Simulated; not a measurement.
System: SrPb₃.

Space group Pm-3m. Spin-orbit coupling, left out here, splits and shifts the levels of such heavy elements, by tenths of an eV up to several eV. The cell comes from a database of computed structures, not from a measurement.

```cif
data_structure
_symmetry_space_group_name_H-M 'P 1'
_symmetry_Int_Tables_number 1
_cell_length_a 5.0048
_cell_length_b 5.0048
_cell_length_c 5.0048
_cell_angle_alpha 90.000
_cell_angle_beta 90.000
_cell_angle_gamma 90.000
_cell_volume 125.36
loop_
_atom_site_label
_atom_site_type_symbol
_atom_site_fract_x
_atom_site_fract_y
_atom_site_fract_z
_atom_site_occupancy
Sr1 Sr 0.00000 0.00000 0.00000 1
Pb1 Pb 0.00000 0.50000 0.50000 1
Pb2 Pb 0.50000 0.00000 0.50000 1
Pb3 Pb 0.50000 0.50000 0.00000 1
```

Method: DFT PBE, scalar-relativistic, plane waves, PAW.

What makes up the frontier states of this crystal?

The calculation finds no gap at the Fermi level.
The states at the Fermi level: Pb 6p (90 %) and Pb 6s (10 %) by Löwdin projection on a minimal orbital set; in space Pb about 85 % and Sr about 15 %.

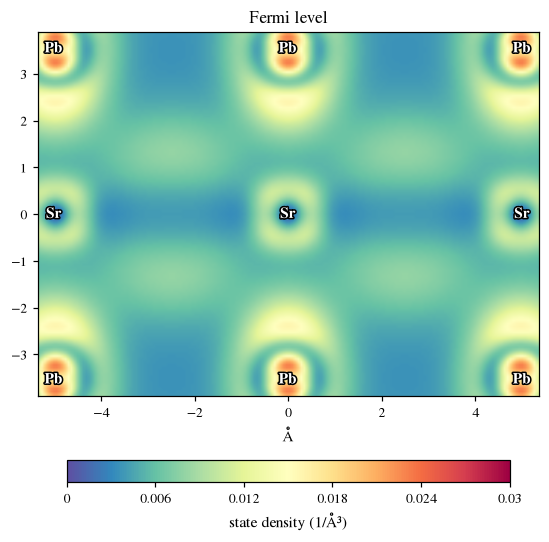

Computed densities of these states (window −0.25 to +0.25 eV about the Fermi level) on the (101) plane of the conventional cell.

In a PAW calculation such maps are meaningful between the atoms, not at the nuclei.

Run time: 23 s on 1 thread of Arm Neoverse N1 (shared host), peak memory 0.43 GiB.
